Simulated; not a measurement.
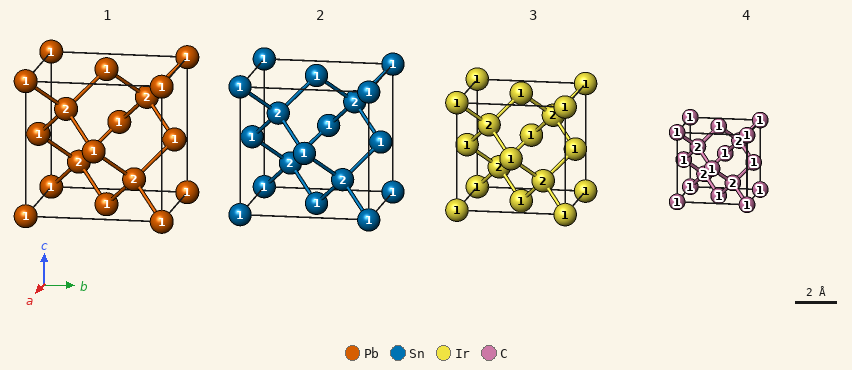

One structure type (space group Fd-3m for the parent) with different elements on its sites, each relaxed in cell and atoms to zero pressure (within 0.1 GPa). A ball-and-stick model of the conventional cell (4 times the calculation's cell), seen slightly off an axis. Lengths and directions refer to the drawn axes.

All numbers below come from DFT PBEsol, scalar-relativistic, plane waves, PAW. (plane-wave cutoff 420 eV; occupations gaussian; no spin polarisation) The k-mesh is chosen for each cell (12×12×12, 14×14×14). Smearing widths differ between the runs.

**Give the formulas, and rank the crystals by volume per atom, smallest first.**

4 = C (5.6 Å³), 3 = Ir (20.9 Å³), 2 = Sn (35.0 Å³), 1 = Pb (41.3 Å³).

**Which have a band gap?**

Pb: metallic; Sn: metallic; Ir: metallic; C: 4.03 eV.

Time and hardware: 4 of the runs behind this (PBEsol cell relaxation; inputs of 2 atoms) needed 1.6 to 26 s of wall time each, on one thread of AMD EPYC 9R45 (Zen 5) or Arm Neoverse V1. The hosts were shared, so the times are rough. The program was a development build.
